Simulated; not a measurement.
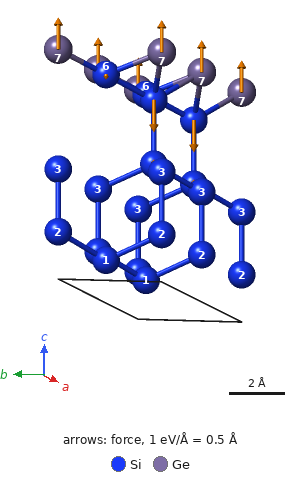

Starting geometry of a slab of composition Si6Ge (cut from the Fd-3m phase) with the computed forces as orange arrows. A ball-and-stick model of the 2 × 1 repeat of the cell, outlined in the plane, without the vacuum, seen from a free direction.

Case: Ge put at a hollow Si-Si site. The slab is the (1 1 1) face of Si with Ge on it. 3 atoms are held fixed.

Theory: DFT PBEsol, scalar-relativistic, plane waves, PAW.

Input
```yaml
crystal:
  lattice:
    - [3.8417168269, 0.0, 0.0]
    - [-1.9208584135, 3.3270243663, 0.0]
    - [0.0, 0.0, 26.0576844717]
  atoms:
    - { symbol: Si, position: [0.3333333333, 0.6666666667, 0.3261993601] }
    - { symbol: Si, position: [0.0, 0.0, 0.3562936366] }
    - { symbol: Si, position: [0.0, 0.0, 0.4465764664] }
    - { symbol: Si, position: [0.6666666667, 0.3333333333, 0.4759187087] }
    - { symbol: Si, position: [0.6666666667, 0.3333333333, 0.5684832968] }
    - { symbol: Si, position: [0.3333333333, 0.6666666667, 0.594351548] }
    - { symbol: Ge, position: [0.0, 0.0, 0.6196799689], spin: 2.0 }
basis:
  ecutwfc: 420
kpoints:
  mp_grid: { grid: [9, 9, 1] }
hamiltonian:
  xc: pbesol
scf:
  occupations: { method: gaussian, width: 0.05 }
output:
  forces: true
  eigenvalues: true
  populations: true
  write_density: true
  write_potential: true
  elf: true
  volumetric_format: npy
magnetization:
  spin_polarized: true
relax:
  adjacent_minimum: "off"
  f_tol: 0.03
  max_steps: 70
  constraints: [{ sites: [0, 1, 2] }]
efield:
  axis: 3
  dipole_correction: true
  ramp_width: 0.04
```

Launched with:
```bash
dft run input.yaml --threads 1 --pin off --max-ram 2560MiB --backend cpu --events-out ev --progress --plain --runs-dir out
```

Is this structure relaxed? If not, where do the atoms go?

It isn't relaxed: the largest force vector, on Si5, is 2.46 eV/Å. The final displacements follow the starting forces only in part (cosine between the two patterns 0.65). The energy falls by 0.779 eV per cell of the calculation in 7 geometry steps. Largest force component left free by the constraints: 2.5 eV/Å at the start, 0.015 eV/Å at the end. Ge7 moves most: 0.99 Å along the normal (+c). Largest moves by element: Ge 0.99 Å, Si 0.28 Å. The cell doesn't change. Near-neighbour distances that change, for instance: Si5–Ge7 2.588 → 3.232 Å, Si6–Ge7 2.314 → 2.604 Å, Si5–Si6 2.318 → 2.427 Å, Si4–Si5 2.412 → 2.389 Å. Among the angles between lasting bonds that change: Ge7–Si6–Ge7 112.2° → 95.0°, Si6–Ge7–Si6 112.2° → 95.0°, Si5–Si6–Ge7 67.9° → 79.9°.

Limits of the set-up: the periodic images lie only 3.8 Å apart, so the values are limited by the cell's size.

The PBEsol relaxation behind this (7 atoms in its input) took 5.7 min of wall time on one thread of Arm Neoverse V2, with a peak memory of 0.58 GiB. The host was shared with other jobs. The program was a development build.
